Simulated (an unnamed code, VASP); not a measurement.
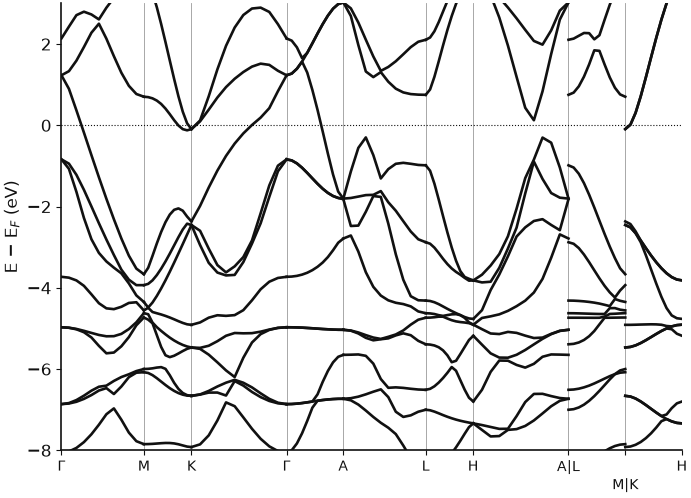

Band structure. Energies are counted from the Fermi level.

Q: Which of these calculations gave it?
A. CdI2-type PtTe2, space group P-3m1, 3 atoms in the cell (a = 4.050 Å, c = 5.091 Å (hexagonal axes)); PBE0
B. WS2, space group P6_3/mmc, 6 atoms in the cell (a = 3.154 Å, c = 12.142 Å (hexagonal axes)); PBE
C. fcc Y, space group Fm-3m (No. 225), 1 atom in the primitive cell, volume scaled by a factor 0.96 (cubic a = 5.035 Å); RPBE+SOC

A: A. A metal: bands cross the Fermi level along this path. At M the nearest levels lie 3.67 eV below and 0.70 eV above the Fermi level. A hexagonal (primitive) lattice: the path Γ–M–K–Γ–A–L–H–A|L–M|K–H runs through the special points of its Brillouin zone.

Method: PBE0, VASP PAW PBE potentials, release 64 (Te, Pt), no spin polarisation, no spin-orbit coupling, 6×6×4 k mesh, 520 eV cutoff, Gaussian smearing of 0.02 eV (VASP 6.6.1).

The PAW data sets were made with another functional. Spin-orbit coupling is left out, which matters for Pt and Te. The k mesh is thin for exact exchange. Unscreened exact exchange wrongly thins out the states at the Fermi level of a metal. The cell was derived from a database entry in an earlier step, so it needn't be the measured one. Bands are joined in order of energy, so crossings between the computed points show as kinks or gaps.

One program was a development build of the unnamed code.
